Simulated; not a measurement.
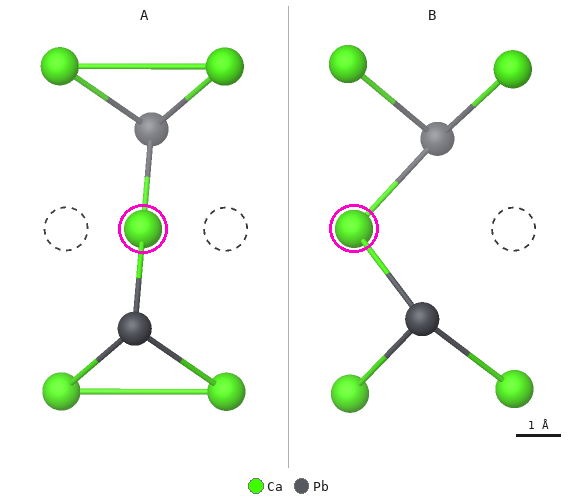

A vacancy jump of calcium in Ca$_{2}$Pb (Fm-3m phase), in a neutral cell with 23 atoms, whose images lie 10.8 Å apart. One frame is the relaxed vacancy; in the other the neighbouring Ca atom (ringed) was set half-way along its jump of 3.82 Å and all atoms were relaxed in the symmetry of that start. Dashed circles mark empty sites. Style: ball-and-stick. Shown: the slice 3.8 Å thick through the jump, out to 4.3 Å from its middle, across the jump.

Method: DFT PBE, scalar-relativistic, plane waves, PAW. Settings: plane-wave cutoff 420 eV; k-point mesh 4 × 4 × 4; occupations gaussian; smearing width 0.05 eV; no spin polarisation; atoms relaxed in a fixed cell; force threshold 0.02 eV/Å.

**What does the half-way point cost?**

Frame A is the half-way start after relaxation. It lies 0.52 eV above the relaxed vacancy. The atom stays half-way, on the straight line. The symmetry of the start was kept and can hold it there, so for a path with one hump at the middle this is the barrier or an upper bound to it. There it has 2 Pb as nearest neighbours, the closest at 3.04 Å. Both cells are metallic on the mesh.

Of two of the runs behind this (PBE relaxation; inputs of 23 atoms), the shorter took 2.7 min of wall time and the longer 7.1 min, on 4 threads of Arm Neoverse V1. Launch command: `dft run input.yaml --threads 4 --pin off --max-ram 9216MiB --backend cpu --events-out ev --progress --plain --runs-dir out`. The hosts were shared, so the times are rough. The program was a development build.
